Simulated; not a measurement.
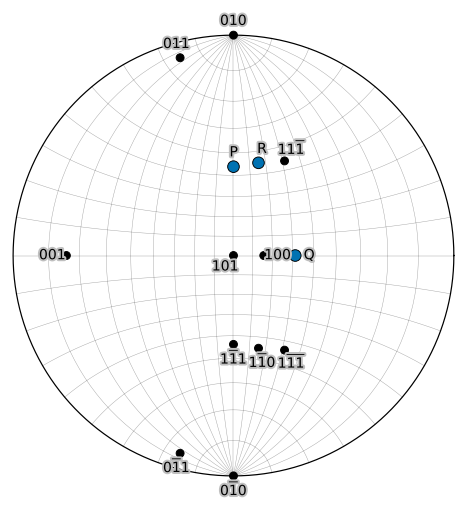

Stereographic projection of plane normals (upper hemisphere) centred on (1 0 1). Crystal: Rb, the input geometry of an electronic-structure calculation (not necessarily at equilibrium). All values are computed from the atomic coordinates in the standard setting (tolerance 0.002 Å).

a = 4.758 Å, b = 4.758 Å, c = 16.977 Å, α = 90.00°, β = 90.00°, γ = 90.00°.

**Index the poles marked P, Q, R.**

P is (1 1 1), 43.9° from the centre; Q is (1 0 −1), 31.3° from the centre; R is (1 1 0), 47.1° from the centre.

**What is the angle between the normals of (0 −1 0) and (1 −1 1), and what are their d_hkl = 1/|g|?**

46.1°; d = 4.758 Å and 3.300 Å.

The PBE single point behind this (2 atoms in its input) needed 51 s of wall time on one thread (processor not recorded). The program was a development build.
